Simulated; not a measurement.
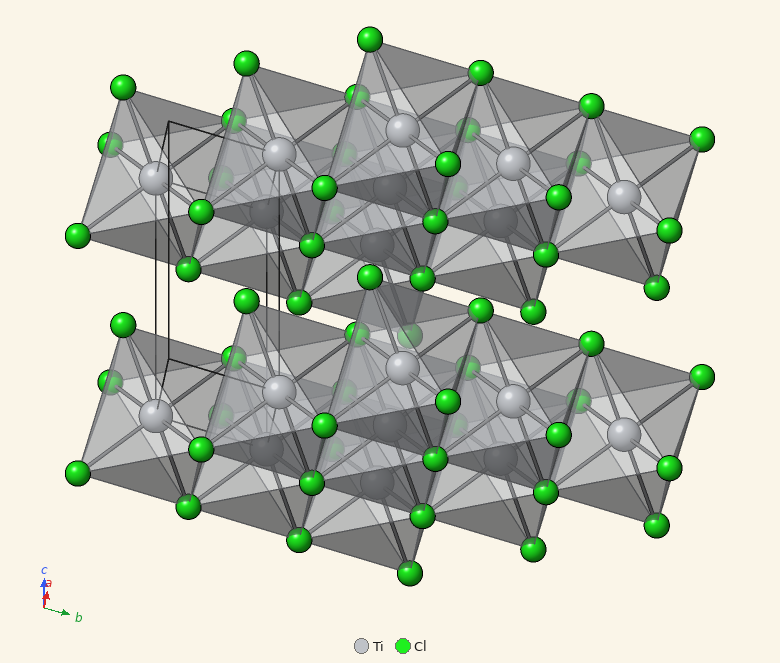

Polyhedra are drawn about Ti (bonds: Cl–Ti below 2.8 Å); other atoms are plain spheres.

The compound is TiCl₂ (space group P-3m1, No. 164), taken as coordinates from a relaxation with DFT PBE+D3(BJ), scalar-relativistic, plane waves, PAW.

Sharing among the drawn polyhedra:

| site | polyhedron | corner-sharing neighbours | edge-sharing | face-sharing | bond (Å) |
| --- | --- | --- | --- | --- | --- |
| Ti | TiCl6 octahedron | 0 | 6 | 0 | 2.46 |

They form layers of edge-sharing octahedra parallel to (001).

A run of the PBE+D3(BJ) cell relaxation behind this (3 atoms in its input) took 3 min (wall time) on one thread of Intel Xeon 6975P-C (Granite Rapids). The host was shared, so the time is rough. The program was a development build.
